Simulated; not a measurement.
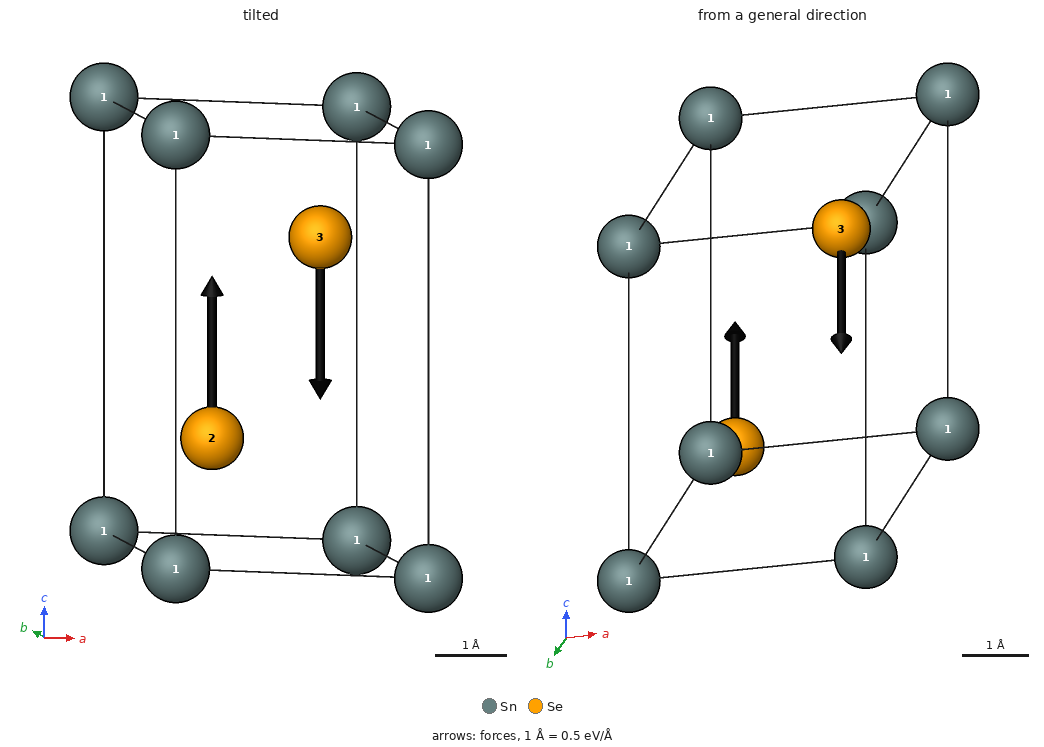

View slightly off an axis and from a general direction, drawn as a spheres-only model. The box is the simulation cell; atoms on or close to its faces, edges and corners are drawn wherever they repeat. The arrows are the computed forces on the atoms.

System: SnSe₂. The numbers come from an electronic-structure code, DFT PBE, scalar-relativistic, plane waves, PAW, using plane waves to 420 eV, a 12×12×6 sampling of the Brillouin zone, Gaussian smearing of 0.05 eV, no spin polarisation.

Q: Is this an equilibrium geometry?

A: No. The atoms still feel forces of up to about 0.96 eV/Å, far above a usual threshold of 0.01 to 0.03 eV/Å.

Q: Which atom is furthest from force balance?

A: Se2 and Se3, about 0.96 eV/Å.

The structure was taken from a structure as deposited in the Crystallography Open Database. The cell was then strained or its atoms displaced on purpose. A calculation with the program used it as input.

The PBE single point behind this (3 atoms in its input) took 11 s (wall time) on one thread of Arm Neoverse V2, with a peak memory of 0.42 GiB. The host was shared, so the time is rough. The program was a development build.
